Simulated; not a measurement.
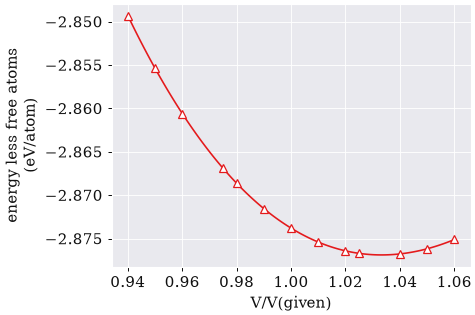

The plot gives the computed energy less free atoms against V/V(given).

Method: periodic Kohn-Sham DFT of a crystal at fixed atoms, scaled to the stated factor times the given cell; pressure positive in compression, energy less spherical unpolarised free atoms. Level: PBE.

### For which of these solids was it computed?
A. WSe₂, P6_3/mmc (No. 194), 20.3 Å³/atom
B. Ga, Cmcm (No. 63), 18.7 Å³/atom
C. HfB₂, P6/mmm (No. 191), 9.9 Å³/atom

B, Ga: energy less free atoms from −2.8768 eV/atom to −2.8493 eV/atom, V0 19.31 Å³/atom, B0 46.3 GPa. The others give: WSe₂, energy less free atoms from −6.6858 eV/atom to −6.6149 eV/atom; HfB₂, energy less free atoms from −7.9167 eV/atom to −7.8974 eV/atom.

For Ga, limits of the calculation: the atomic fractions, and in a volume scan the shape, are frozen while scaling, which makes layered, chain and framework solids too stiff.

For HfB₂, limits of the calculation: no spin-orbit coupling on heavy atoms; the atomic fractions, and in a volume scan the shape, are frozen while scaling, which makes layered, chain and framework solids too stiff.

For WSe₂, limits of the calculation: no spin-orbit coupling on heavy atoms; the atomic fractions, and in a volume scan the shape, are frozen while scaling, which makes layered, chain and framework solids too stiff.

Time and hardware: 21 timed runs behind this (inputs of 2 to 6 atoms) needed 26 to 89 s of wall time each (median 36 s), on 1 to 2 threads of Intel Xeon Platinum 8488C (Sapphire Rapids). Launch command of the longest: `dft run input.yaml --threads 2 --pin off --max-ram 6144MiB --backend cpu --events-out ev --progress --plain --runs-dir out`. The hosts were shared, and the program was a development build.
